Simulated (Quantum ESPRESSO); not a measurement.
**Single-point calculation of WS2 (part 2 of 2)**

WS2 (P6₃/mmc, 6 atoms in the cell); Kohn-Sham DFT of a periodic cell, LDA, GBRV 1.5 LDA, no spin polarisation (Quantum ESPRESSO 7.5); cutoff 761.92 eV, 10×10×3 k-mesh, fermi-dirac of 0.05 eV. The structure derives from an entry of the Crystallography Open Database. The volume is scaled by 1.02.

## Log, continued
```
          k = 0.0000 0.3464 0.0848 (  5324 PWs)   bands (ev):

   -63.9420 -63.9420 -28.2317 -28.2317 -28.1326 -28.1326 -28.0744 -28.0744
    -3.3574  -3.2781  -2.5244  -2.4153   4.4257   4.6264   5.3506   5.4805
     5.9878   6.0468   7.1577   7.1890   8.1364   8.3051   8.3458   8.4240
     8.9561   9.0390  12.3057  12.4838  12.5609  12.6668  13.4231  13.7168
    14.2398  14.3707  16.6746  16.8321

          k = 0.0000 0.4619 0.0000 (  5338 PWs)   bands (ev):

   -63.9382 -63.9382 -28.3084 -28.3084 -28.1183 -28.1183 -28.0928 -28.0928
    -2.7784  -2.6575  -2.3393  -2.2046   3.8319   4.0677   5.0919   5.3316
     5.4068   6.0338   6.7928   6.8591   7.8744   8.2485   8.6254   8.7606
     8.8027   9.0833  12.6293  12.6962  12.7100  13.1488  13.5469  14.3483
    14.4084  14.7751  15.3348  16.3093

          k = 0.0000 0.4619 0.0848 (  5349 PWs)   bands (ev):

   -63.9382 -63.9382 -28.3084 -28.3084 -28.1183 -28.1183 -28.0928 -28.0928
    -2.7540  -2.6955  -2.2978  -2.2324   3.8859   4.0034   5.1026   5.1732
     5.6709   5.9340   6.8087   6.8418   7.9386   8.1144   8.6597   8.7272
     8.9084   9.0374  12.6470  12.6871  12.7906  12.9978  13.7625  14.1343
    14.5002  14.6831  15.5086  15.9668

          k = 0.0000-0.5774 0.0000 (  5340 PWs)   bands (ev):

   -63.9367 -63.9367 -28.3375 -28.3375 -28.1128 -28.1128 -28.0998 -28.0998
    -2.5004  -2.4182  -2.2246  -2.1491   3.5428   3.7795   4.8839   5.0640
     5.4233   6.0070   6.6706   6.7380   7.8895   8.0632   8.7349   8.8953
     9.0719   9.2295  12.7880  12.8253  13.1314  13.3504  13.6760  14.4736
    14.4799  14.6974  14.8802  15.2673

          k = 0.0000-0.5774 0.0848 (  5346 PWs)   bands (ev):

   -63.9367 -63.9367 -28.3375 -28.3375 -28.1128 -28.1128 -28.0998 -28.0998
    -2.4837  -2.4438  -2.2007  -2.1641   3.5974   3.7155   4.8995   4.9693
     5.6264   5.8982   6.6867   6.7204   7.9201   8.0046   8.7752   8.8553
     9.1207   9.1976  12.7961  12.8146  13.2016  13.3094  13.8105  14.1773
    14.5723  14.7750  14.8555  15.2020

          k = 0.1000 0.1732 0.0000 (  5319 PWs)   bands (ev):

   -63.9479 -63.9479 -28.1547 -28.1547 -28.1089 -28.1089 -28.0480 -28.0480
    -4.1654  -3.9841  -2.9095  -2.6027   3.8847   4.7913   6.2077   6.2369
     6.4616   7.3110   7.5854   7.6516   7.6736   7.6883   8.6184   9.3388
     9.5280   9.8541  12.1054  12.5915  12.6110  12.6979  12.8693  12.9449
    13.6458  13.7703  16.8053  17.1864

          k = 0.1000 0.1732 0.0848 (  5338 PWs)   bands (ev):

   -63.9479 -63.9479 -28.1547 -28.1547 -28.1089 -28.1089 -28.0480 -28.0480
    -4.1265  -4.0371  -2.8262  -2.6741   4.0609   4.4923   6.2138   6.2290
     6.7818   7.1894   7.5958   7.6313   7.6758   7.6795   8.6925   8.9812
     9.7383   9.8363  12.2406  12.4695  12.6583  12.7182  12.8705  12.9032
    13.6802  13.7420  16.8920  17.0837

          k = 0.1000 0.2887 0.0000 (  5322 PWs)   bands (ev):

   -63.9436 -63.9436 -28.1912 -28.1912 -28.1387 -28.1387 -28.0741 -28.0741
    -3.6223  -3.4516  -2.6820  -2.4322   4.3856   5.0694   5.4815   5.6987
     5.9750   6.4259   6.8753   7.1309   7.9257   7.9635   8.5319   8.9736
     9.2017   9.2647  11.7835  12.4527  12.5581  12.7593  13.0583  13.2778
    14.1780  14.4911  17.5082  17.5629

          k = 0.1000 0.2887 0.0848 (  5320 PWs)   bands (ev):

   -63.9436 -63.9436 -28.1912 -28.1912 -28.1387 -28.1387 -28.0741 -28.0741
    -3.5864  -3.5027  -2.6115  -2.4882   4.5234   4.8573   5.4924   5.5605
     6.2425   6.4038   6.9316   7.0695   7.9347   7.9532   8.5951   8.8029
     9.2347   9.2616  11.9591  12.2800  12.6093  12.7331  13.1171  13.2309
    14.2588  14.4146  17.4569  17.4856

          k = 0.1000 0.4041 0.0000 (  5332 PWs)   bands (ev):

   -63.9394 -63.9394 -28.2721 -28.2721 -28.1227 -28.1227 -28.1003 -28.1003
    -2.9874  -2.8467  -2.4190  -2.2476   4.2113   4.4557   5.3384   5.4196
     5.5238   6.0173   6.5798   6.8590   7.9105   8.0012   8.2151   8.4782
     9.1060   9.2015  12.0300  12.6425  12.8366  13.1029  13.2152  13.8975
    14.3578  14.9069  16.2734  17.1933

          k = 0.1000 0.4041 0.0848 (  5319 PWs)   bands (ev):

   -63.9394 -63.9394 -28.2721 -28.2721 -28.1227 -28.1227 -28.1003 -28.1003
    -2.9588  -2.8904  -2.3676  -2.2839   4.2689   4.3916   5.3120   5.3468
     5.6949   5.9079   6.6902   6.8233   7.9201   7.9615   8.2677   8.3922
     9.1408   9.1856  12.1712  12.4706  12.8641  12.9584  13.4854  13.7769
    14.4819  14.7516  16.4242  16.8317

          k = 0.1000 0.5196 0.0000 (  5334 PWs)   bands (ev):

   -63.9367 -63.9367 -28.3215 -28.3215 -28.1165 -28.1165 -28.1128 -28.1128
    -2.5149  -2.4254  -2.2233  -2.1343   3.7640   3.9891   4.8937   4.9820
     5.4929   6.0559   6.5754   6.7354   7.9228   7.9521   8.1215   8.1809
     9.3005   9.4860  12.5839  12.7886  13.0962  13.3504  13.6926  14.1159
    14.4306  14.8563  15.1833  15.8286

          k = 0.1000 0.5196 0.0848 (  5341 PWs)   bands (ev):

   -63.9367 -63.9367 -28.3215 -28.3215 -28.1165 -28.1165 -28.1128 -28.1128
    -2.4970  -2.4538  -2.1951  -2.1521   3.8163   3.9288   4.8987   4.9351
     5.6445   5.9092   6.6537   6.7265   7.9301   7.9756   8.0855   8.1365
     9.3569   9.4476  12.6342  12.7357  13.1383  13.2482  13.8976  14.1855
    14.3196  14.5924  15.4155  15.7606

          k = 0.2000 0.3464 0.0000 (  5311 PWs)   bands (ev):

   -63.9398 -63.9398 -28.2481 -28.2481 -28.1244 -28.1244 -28.1135 -28.1135
    -3.0656  -2.9184  -2.4466  -2.2611   4.4915   4.7151   5.5158   5.5247
     5.6662   5.9158   6.1968   6.8144   7.4828   7.5376   8.5709   8.6090
     9.2150   9.2325  11.7387  12.5966  12.8644  12.8758  13.1430  13.5458
    14.5053  15.0879  17.0969  17.6879

          k = 0.2000 0.3464 0.0848 (  5311 PWs)   bands (ev):

   -63.9398 -63.9398 -28.2481 -28.2481 -28.1244 -28.1244 -28.1135 -28.1135
    -3.0357  -2.9640  -2.3915  -2.3007   4.5542   4.6691   5.4799   5.4883
     5.6986   5.7710   6.4786   6.7451   7.4880   7.5160   8.5526   8.5679
     9.2228   9.2314  11.9145  12.2966  12.9132  12.9822  13.2153  13.4479
    14.6489  14.9368  17.2143  17.4949

          k = 0.2000 0.4619 0.0000 (  5337 PWs)   bands (ev):

   -63.9367 -63.9367 -28.2878 -28.2878 -28.1512 -28.1512 -28.1129 -28.1128
    -2.5373  -2.4375  -2.2196  -2.1119   4.2419   4.3980   4.8494   4.9380
     5.7391   6.1132   6.3043   6.8129   6.9048   7.1406   8.0779   8.3163
     9.4056   9.5168  12.1959  12.7015  13.0625  13.1360  13.3679  13.9088
    14.5941  15.3057  16.1591  16.8935

          k = 0.2000 0.4619 0.0848 (  5334 PWs)   bands (ev):

   -63.9367 -63.9367 -28.2878 -28.2878 -28.1512 -28.1512 -28.1129 -28.1128
    -2.5176  -2.4697  -2.1854  -2.1335   4.2818   4.3607   4.8677   4.9127
     5.7748   5.9222   6.5311   6.7402   6.9914   7.1047   8.0993   8.2229
     9.4398   9.4944  12.3083  12.5513  13.1089  13.1336  13.4874  13.7619
    14.7408  15.0777  16.3933  16.7763

          k = 0.2000 0.5774 0.0000 (  5354 PWs)   bands (ev):

   -63.9355 -63.9355 -28.3016 -28.3016 -28.1668 -28.1668 -28.1084 -28.1084
    -2.3019  -2.2459  -2.1128  -2.0605   4.1206   4.3030   4.5806   4.6588
     5.6507   6.0602   6.4898   6.8189   6.8398   7.0475   7.8143   8.1362
     9.6079   9.8158  12.3149  12.3535  13.1405  13.5533  13.5596  14.0598
    14.6183  15.3043  15.7809  16.1108

          k = 0.2000 0.5774 0.0848 (  5345 PWs)   bands (ev):

   -63.9355 -63.9355 -28.3016 -28.3016 -28.1668 -28.1668 -28.1084 -28.1084
    -2.2904  -2.2632  -2.0964  -2.0711   4.1644   4.2556   4.5992   4.6382
     5.7135   5.8988   6.6098   6.7509   6.9468   7.0657   7.8405   8.0110
     9.6653   9.7675  12.3258  12.3450  13.2850  13.5010  13.6243  13.8589
    14.7412  15.0662  15.9565  16.1589

          k = 0.3000 0.5196 0.0000 (  5359 PWs)   bands (ev):

   -63.9351 -63.9351 -28.2732 -28.2732 -28.2071 -28.2071 -28.1067 -28.1067
    -2.2212  -2.1813  -2.0666  -2.0270   4.4080   4.5386   4.5607   4.6143
     5.8290   5.8535   6.1891   6.4414   6.5411   6.8597   7.8072   8.0291
     9.8175   9.9762  11.9867  12.0075  12.8280  13.5939  13.8771  13.9078
    15.0934  15.4783  16.3834  16.4352

          k = 0.3000 0.5196 0.0848 (  5360 PWs)   bands (ev):

   -63.9351 -63.9351 -28.2732 -28.2732 -28.2071 -28.2071 -28.1067 -28.1067
    -2.2129  -2.1934  -2.0546  -2.0352   4.4345   4.4946   4.5907   4.6130
     5.8315   5.8323   6.1450   6.2367   6.8246   6.9551   7.7828   7.9116
     9.8545   9.9333  11.9921  12.0019  13.0349  13.4756  13.7865  13.8810
    15.1233  15.3165  16.5939  16.6448

     the Fermi energy is    11.1509 ev

!    total energy              =    -415.22646813 Ry
     estimated scf accuracy    <          3.1E-10 Ry
     smearing contrib. (-TS)   =      -0.00000006 Ry
     internal energy E=F+TS    =    -415.22646807 Ry

     The total energy is F=E-TS. E is the sum of the following terms:
     one-electron contribution =    -173.30946512 Ry
     hartree contribution      =     106.59864797 Ry
     xc contribution           =    -115.76085083 Ry
     ewald contribution        =    -232.75480009 Ry

     convergence has been achieved in  11 iterations

     Computing stress (Cartesian axis) and pressure

     negative rho (up, down):  1.313E-01 0.000E+00
          total   stress  (Ry/bohr**3)                   (kbar)     P=      -81.75
  -0.00059324  -0.00000000   0.00000000          -87.27       -0.00        0.00
   0.00000000  -0.00059324  -0.00000000            0.00      -87.27       -0.00
   0.00000000  -0.00000000  -0.00048074            0.00       -0.00      -70.72

=------------------------------------------------------------------------------=
   JOB DONE.
=------------------------------------------------------------------------------=
```

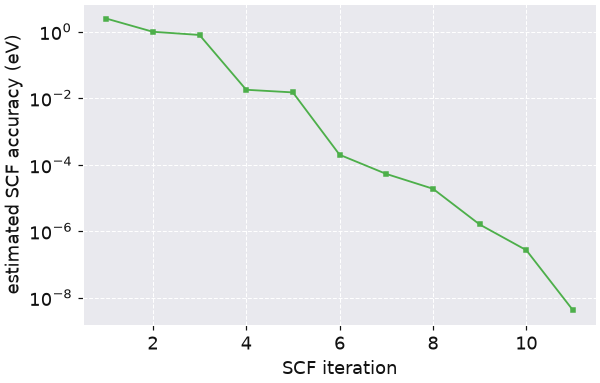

*Convergence of the self-consistent field: estimated SCF accuracy against the iteration.*

The field takes 11 iterations in all.

The run was set up as follows.

## The input
```
&CONTROL
  calculation = 'scf'
  prefix = 'pwscf'
  outdir = './tmp'
  pseudo_dir = './pseudo'
  tstress = .true.
  disk_io = 'nowf'
/
&SYSTEM
  ibrav = 0
  nat = 6
  ntyp = 2
  ecutwfc = 56
  ecutrho = 448
  nbnd = 36
  occupations = 'smearing'
  smearing = 'fd'
  degauss = 0.00367493
/
&ELECTRONS
  conv_thr = 1.2d-09
  electron_maxstep = 120
  mixing_beta = 0.5
/
ATOMIC_SPECIES
W    183.8400 w_lda_v1.2.uspp.F.UPF
S     32.0600 s_lda_v1.4.uspp.F.UPF
CELL_PARAMETERS angstrom
   3.2010602164    0.0000000000    0.0000000000
  -1.6005301082    2.7721994664    0.0000000000
   0.0000000000    0.0000000000   12.5827838695
ATOMIC_POSITIONS crystal
W      0.6666666667    0.3333333333    0.7500000000
W      0.3333333333    0.6666666667    0.2500000000
S      0.6666666667    0.3333333333    0.3750000000
S      0.3333333333    0.6666666667    0.8750000000
S      0.6666666667    0.3333333333    0.1250000000
S      0.3333333333    0.6666666667    0.6250000000
K_POINTS automatic
10 10 3 0 0 0
```

Command:
```bash
OMP_NUM_THREADS=1 mpirun -n 2 pw.x -nk 2 -in pw.in > pw.out
```

## Summary

```tsv
quantity	value
outcome	converged
space group (tolerance 0.01 Å)	P6₃/mmc (194)
electrons treated	52
free energy	−5649.4439 eV
Fermi energy	11.151 eV
gap on the k-point mesh	1.06 eV
pressure	−8.18 GPa
hardware	2 threads of AMD EPYC (Zen 5), 32 GiB of memory available, shared host
wall time	45 s (CPU time 90 s)
peak memory	1.1 GiB
```

## Remarks

Notes on the run: negative rho. Spin–orbit coupling is left out, which matters for W. The cell is under a tension of 8.2 GPa at this level, so it is not at its volume of zero pressure.
